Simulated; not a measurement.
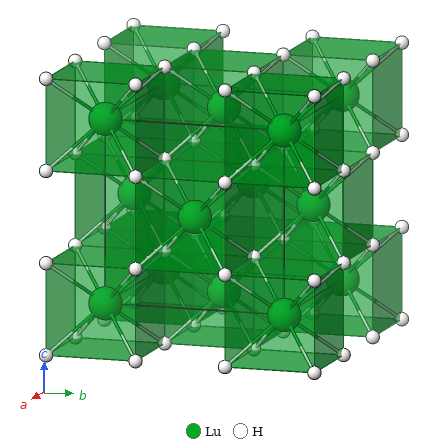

System: LuH₂, space group Fm-3m (No. 225). The picture shows the conventional cell.

The given structure:
```xyz
3
Lattice="0.0000 2.5165 2.5165 2.5165 0.0000 2.5165 2.5165 2.5165 0.0000" Properties=species:S:1:pos:R:3 pbc="T T T"
Lu    0.0000    0.0000    0.0000
H     1.2583    1.2583    1.2583
H     3.7748    3.7748    3.7748
```

How it was computed, with an electronic-structure code: periodic Kohn-Sham DFT of a crystal at fixed atoms, scaled to the stated factor times the given cell; pressure positive in compression, energy less spherical unpolarised free atoms. Level: LDA.

method all-electron LAPW; relativity scalar; k mesh 8×8×8; occupations Fermi–Dirac; smearing width 0.02 eV; basis error target 1 (meV/atom); nucleus Gaussian.

V(given) is 10.62 Å³/atom.

Predict the energy less free atoms and pressure against V/V(given). The V/V(given) takes the values 0.94, 0.98, 1.00, 1.01, 1.04.

The energy less free atoms rises from −4.7910 eV/atom at V/V(given) 0.94 to −4.7528 eV/atom at 1.04. The pressure falls from −1.261 GPa at V/V(given) 0.94 to −9.562 GPa at 1.04.

```json
{"V/V(given)": "0.94", "energy less free atoms (eV/atom)": "-4.7910", "pressure (GPa)": "-1.261"}
{"V/V(given)": "0.98", "energy less free atoms (eV/atom)": "-4.7824", "pressure (GPa)": "-5.104"}
{"V/V(given)": "1.00", "energy less free atoms (eV/atom)": "-4.7745", "pressure (GPa)": "-6.746"}
{"V/V(given)": "1.01", "energy less free atoms (eV/atom)": "-4.7698", "pressure (GPa)": "-7.506"}
{"V/V(given)": "1.04", "energy less free atoms (eV/atom)": "-4.7528", "pressure (GPa)": "-9.562"}
```

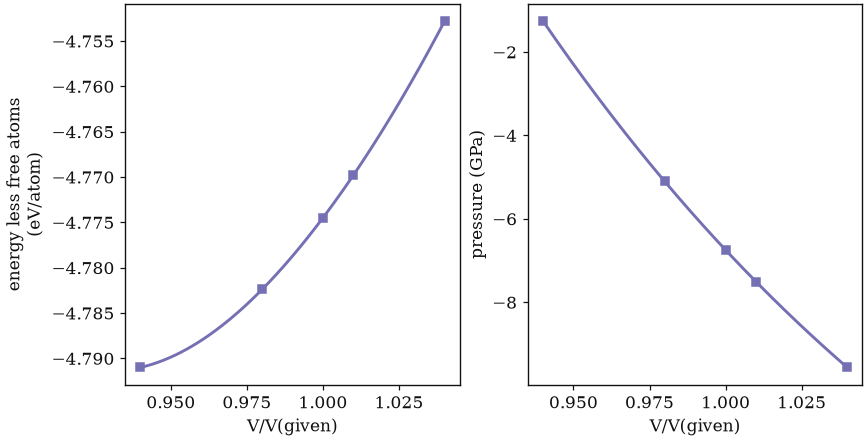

Note: no spin-orbit coupling on heavy atoms; the volumes run don't bracket the minimum of the energy, so any equilibrium value is extrapolated.

Timing: 5 timed runs behind this (inputs of 3 atoms) took 9.9 to 21 s of wall time each (median 11 s), on one thread of Arm Neoverse V1. Launch command: `dft run input.yaml --threads 1 --pin off --max-ram 4096MiB --backend cpu --events-out ev --progress --plain --runs-dir out`. The hosts were shared, and the program was a development build.
